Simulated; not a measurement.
```yaml
crystal:
  lattice:
    - [5.41198, 0.00000, 0.00000]
    - [0.00000, 5.41198, 0.00000]
    - [0.00000, 0.00000, 5.41198]
  atoms:
    - { symbol: Li, position: [0.00000, 0.00000, 0.00000] }
    - { symbol: Li, position: [0.50000, 0.50000, 0.00000] }
    - { symbol: Li, position: [0.50000, 0.00000, 0.50000] }
    - { symbol: Li, position: [0.00000, 0.50000, 0.50000] }
    - { symbol: Br, position: [0.50000, 0.00000, 0.00000] }
    - { symbol: Br, position: [0.00000, 0.50000, 0.00000] }
    - { symbol: Br, position: [0.00000, 0.00000, 0.50000] }
    - { symbol: Br, position: [0.50000, 0.50000, 0.50000] }
```

Space group Fm-3m; a cell that goes back to a database of computed crystals (as listed there, or changed since), not necessarily the ambient phase.

These are results of an electronic-structure code, DFT PBEsol, scalar-relativistic, plane waves, PAW, not measurements.

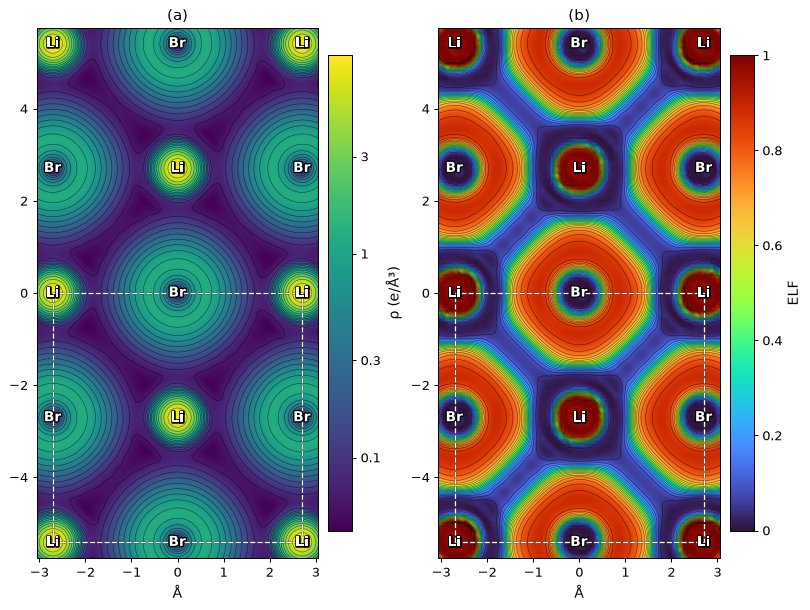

LiBr. (a) valence electron density; (b) electron localisation function on the (001) plane of the conventional cell.

### Read the bonding off the picture.

The plane passes through Li and Br nuclei. Li–Br (2.71 Å): ρ is about 0.21 e/Å³ halfway; the ELF is about 0.75 at the midpoint (a largely ionic contact). Between the atoms the lowest density in this plane is 0.04 e/Å³. The features right at Li lie inside the PAW spheres, where the map follows smoothed inner orbitals and isn't to be read closely.

### Does the calculation give a band gap?

It is gapped, with a Kohn–Sham gap of 5.0 eV on the k-point mesh (the band edges may lie off the mesh, which would make the gap smaller).

Run time: the PBEsol cell relaxation behind this (2 atoms in its input) took 3.1 s on one thread of Arm Neoverse V1, with a peak memory of 0.28 GiB. The command was `dft run input.yaml --threads 1 --pin off --max-ram 2560MiB --backend cpu --events-out ev --progress --plain --runs-dir out`. The host was shared with other jobs. The program was a development build.
